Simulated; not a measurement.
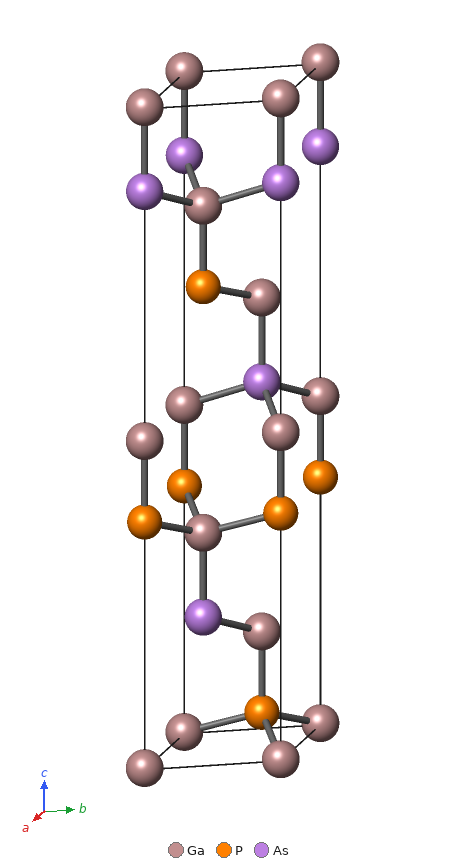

Crystal structure, ball-and-stick style, seen slightly off an axis. The conventional unit cell is drawn as a box. Cell: a = 3.98 Å, b = 3.98 Å, c = 19.49 Å, α = 90.00°, β = 90.00°, γ = 120.00°.

The cell started as a structure listed in the Materials Project. Earlier steps of the study may have refined or changed the cell and positions. An electronic-structure calculation with the program was run on it.

### Summary of the structure:

Chemical formula Ga2AsP. The symmetry is that of R3m (No. 160), on a rhombohedral (trigonal R) lattice. The cell comprises 3 formula units: 6 Ga, 3 As, 3 P. About every P there are four Ga in a tetrahedral arrangement at about 2.4 Å. Each As atom has four Ga in a tetrahedral arrangement at about 2.5 Å around it. Ga takes two kinds of site: 3a with three P and one As in a tetrahedral arrangement (about 2.4 Å to P, 2.5 Å to As); 3a with three As and one P in a tetrahedral arrangement (about 2.5 Å to As, 2.4 Å to P). The bonds build a three-dimensional framework.

Theory: DFT PBE, scalar-relativistic, plane waves, PAW. Numerical settings: a 420 eV plane-wave basis, k-points about 0.15 Å⁻¹ apart, Gaussian smearing of 0.02 eV, no spin polarisation.

### Does it come out as a metal, or with a gap?

A semiconductor at this level, with a gap of 0.73 eV, direct.

### List the Bader charges.

Ga +0.71 to +0.80 e; As -0.69 e; P -0.83 e.

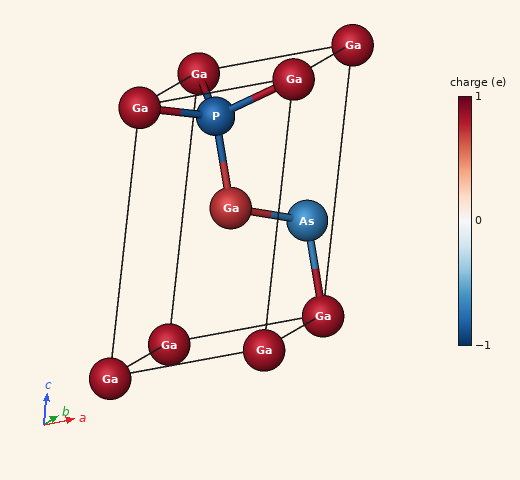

The atoms coloured by those charges. The run's cell of 4 atoms is drawn in a reduced setting, so axes and origin can differ from the first picture.

### Can this geometry be taken as optimised?

Yes. All forces vanish to within 0.01 eV/Å. The pressure is 0.0 GPa, close to zero.

Run time: a run of the PBE single point behind this (4 atoms in its input) took 2.7 min of wall time on one thread of Arm Neoverse V1. Command: `dft run input.yaml --threads 1 --pin off --max-ram 2560MiB --backend cpu --events-out ev --progress --plain --runs-dir out`. The host was shared, and the program was a development build.
